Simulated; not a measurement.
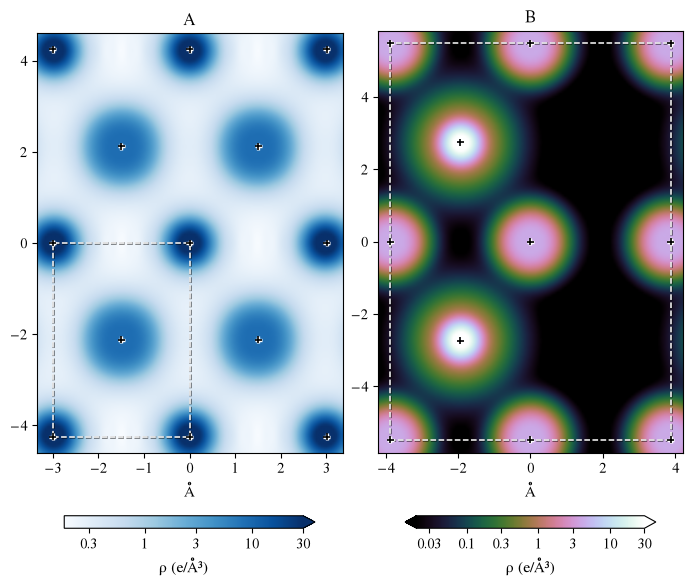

The valence charge density (pseudo) of 2 systems, each on a plane through atoms (crosses mark nuclei in the plane).

All numbers below come from an electronic-structure code, DFT r2SCAN, scalar-relativistic, plane waves, PAW.

System 1: GaIr, the (101̄) plane of the conventional cell. Space group Pm-3m; computed pressure about 6 GPa in this cell; computed without spin polarisation.

System 2: K$_{2}$Se, the (110) plane of the conventional cell. Space group Fm-3m; changed on purpose from its base cell (volume × 1.03).

```
K Se
1.0
     7.75200    0.00000    0.00000
     0.00000    7.75200    0.00000
     0.00000    0.00000    7.75200
K Se
8 4
Cartesian
  1.9380 1.9380 1.9380
  5.8140 5.8140 1.9380
  5.8140 1.9380 5.8140
  1.9380 5.8140 5.8140
  5.8140 1.9380 1.9380
  1.9380 5.8140 1.9380
  1.9380 1.9380 5.8140
  5.8140 5.8140 5.8140
  0.0000 0.0000 0.0000
  3.8760 3.8760 0.0000
  3.8760 0.0000 3.8760
  0.0000 3.8760 3.8760
```

**Which map belongs to which system?**

Panel A is system 1, GaIr: the plane holds Ga and Ir. Ga–Ir (2.60 Å): the density is about 0.41 e/Å³ at the midpoint. Panel B is system 2, K$_{2}$Se: the plane holds K and Se. K–Se (3.36 Å): ρ at the midpoint is about 0.1 e/Å³, with its minimum of 0.08 e/Å³ about 1.5 Å from K.

Of two timed runs behind this (r2SCAN single point; inputs of 2 to 3 atoms), the shorter took 5.7 s of wall time and the longer 11 s, on one thread of Arm Neoverse V2 or Intel Xeon Platinum 8488C (Sapphire Rapids). Launch command: `dft run input.yaml --threads 1 --pin off --max-ram 2560MiB --backend cpu --events-out ev --progress --plain --runs-dir out`. The hosts were shared with other jobs. The program was a development build.
